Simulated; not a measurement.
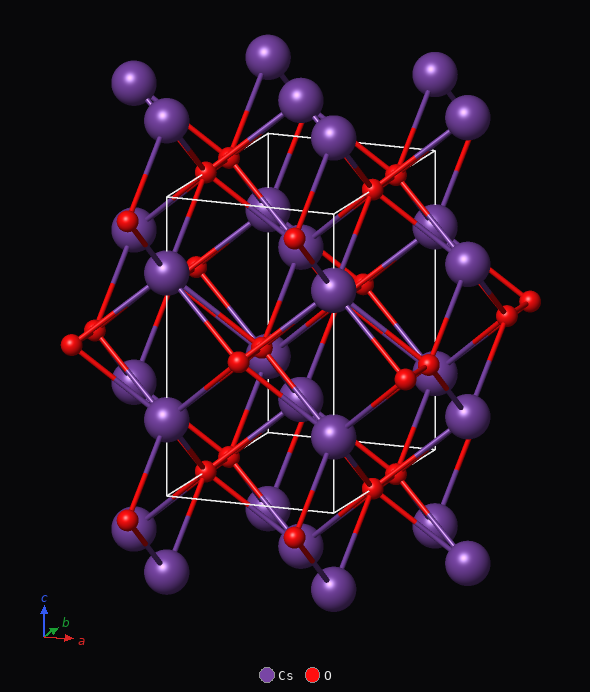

Structure drawing (ball-and-stick), viewed slightly off an axis. Atoms at the boundary of the conventional unit cell (the box) are drawn once for each face, edge or corner they touch. Bonded atoms from the next cells complete the picture.

CsO, space group Immm (No. 71), a = 4.371 Å, b = 6.538 Å, c = 7.500 Å, α = 90.00°, β = 90.00°, γ = 90.00°. The model was built from a structure listed in the Materials Project. The cell was then strained or its atoms displaced on purpose. The program was used for an electronic-structure calculation on it.

This one geometry was computed with an electronic-structure code (DFT, plane waves, PAW) at three levels of theory: PBE, HSE06 and r2SCAN. It was relaxed with r2SCAN and then strained.

> How does the band gap change with the level of theory?

PBE: a gap of 1.70 eV, indirect; r2SCAN: a gap of 2.08 eV, indirect; HSE06: a gap of 3.08 eV, indirect.

> Collect the results in a table.

| level | cutoff (eV) | k-mesh of the run's cell | gap (eV) | pressure (GPa) |
| --- | --- | --- | --- | --- |
| PBE | 420 | 8×8×8 | 1.70 | 0.7 |
| HSE06 | 420 | 6×6×6 | 3.08 | -0.5 |
| r2SCAN | 500 | 8×8×8 | 2.08 | -0.4 |

Gaps are taken on the k-mesh or band path of each run.

Wall times with 4 atoms in the input: PBE single point, 4.2 s; r2SCAN single point, 9.6 s; HSE06 single point, 3.9 min. They ran on 4 threads of Arm Neoverse V1. The times give a sense of scale, and aren't a controlled comparison. The hosts were shared with other jobs. The program was a development build.
